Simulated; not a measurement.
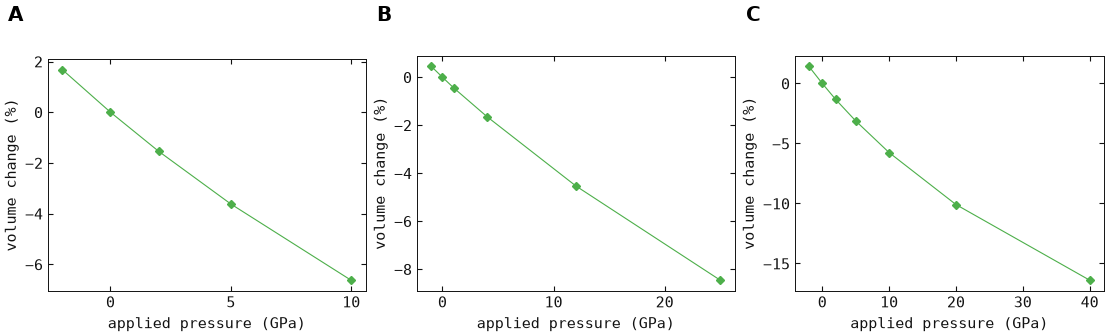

Each panel shows the volume change against applied pressure for one of these solids: CoSn, P6/mmm (No. 191), 16.4 Å³/atom; Ti₂O₃, R-3c (No. 167), 10.2 Å³/atom; TiGe₂, Fddd (No. 70), 15.5 Å³/atom.

Computed with an electronic-structure code: volume, enthalpy and cell of a crystal along a series of hydrostatic pressures at zero temperature, keeping its symmetry; changes are against the given cell; the k mesh follows the cell and the gap; plane waves with PAW datasets, Γ-centred k mesh; energies extrapolated to zero smearing. Level: PBEsol, no spin polarisation.

> Which panel belongs to which solid?

A is TiGe₂ (volume change from −6.63 % to 1.68 %); B is Ti₂O₃ (volume change from −8.46 % to 0.45 %); C is CoSn (volume change from −16.39 % to 1.42 %).

For CoSn, limits of the calculation: no spin polarisation, a magnetic state may lie lower.

For Ti₂O₃, limits of the calculation: no spin polarisation, a magnetic state may lie lower.

Time and hardware: 18 timed runs behind this (inputs of 6 to 10 atoms) took 22 s to 6.5 min of wall time each (median 2.2 min), on 1 to 2 threads of various AMD EPYC, Arm Neoverse and Intel Xeon processors. The hosts were shared with other jobs. The program was a development build.
